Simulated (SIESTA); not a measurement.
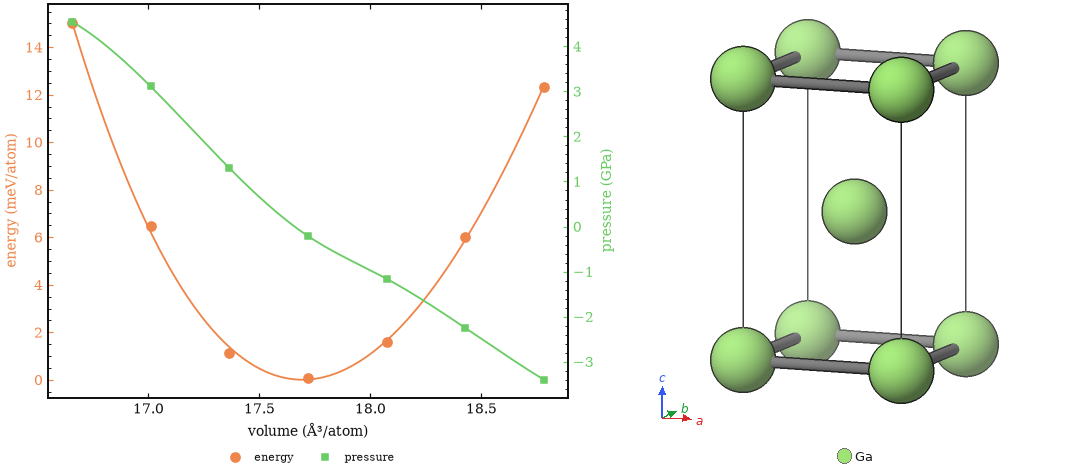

How it was computed, with SIESTA 5.4.2: DFT in numerical atomic orbitals with pseudopotentials, no spin polarisation; energies at scaled volumes of the given cell, shape and fractions fixed, counted from the fit's minimum, third-order Birch-Murnaghan fit. Level: PBEsol.

- k mesh: 13×13×13
- occupations: Fermi–Dirac
- smearing width: 0.05 eV
- potentials: PseudoDojo 0.4 standard, converted to PSML, two zetas on semicore shells
- program settings: basis DZP, mesh cutoff 800 Ry

The given structure:
```
CELL_PARAMETERS angstrom
-1.38440 1.38440 2.31122
1.38440 -1.38440 2.31122
1.38440 1.38440 -2.31122
ATOMIC_POSITIONS crystal
Ga 0.00000 0.00000 0.00000
```

Energy and pressure against volume for Ga, space group I4/mmm (No. 139). The conventional cell is drawn beside the plot.

A third-order Birch–Murnaghan fit gives V0 = 17.69 Å³/atom, B0 = 68.5 GPa and B′ = 6.2. The energy is 15.01 meV/atom at volume 16.66 Å³/atom and 12.32 meV/atom at 18.78 Å³/atom; the lowest computed point is at volume 17.72 Å³/atom (0.06 meV/atom). The pressure falls from 4.55 GPa at volume 16.66 Å³/atom to −3.40 GPa at 18.78 Å³/atom, and changes sign near 17.67 Å³/atom.

Limits of the calculation: mulliken charges mean little with such far-reaching orbitals; the atomic fractions, and in a volume scan the shape, are frozen while scaling, which makes layered, chain and framework solids too stiff.

The PBEsol equation of state behind this took 7.8 min of wall time on one thread of Intel Xeon 6975P-C (Granite Rapids). The host was shared with other jobs.
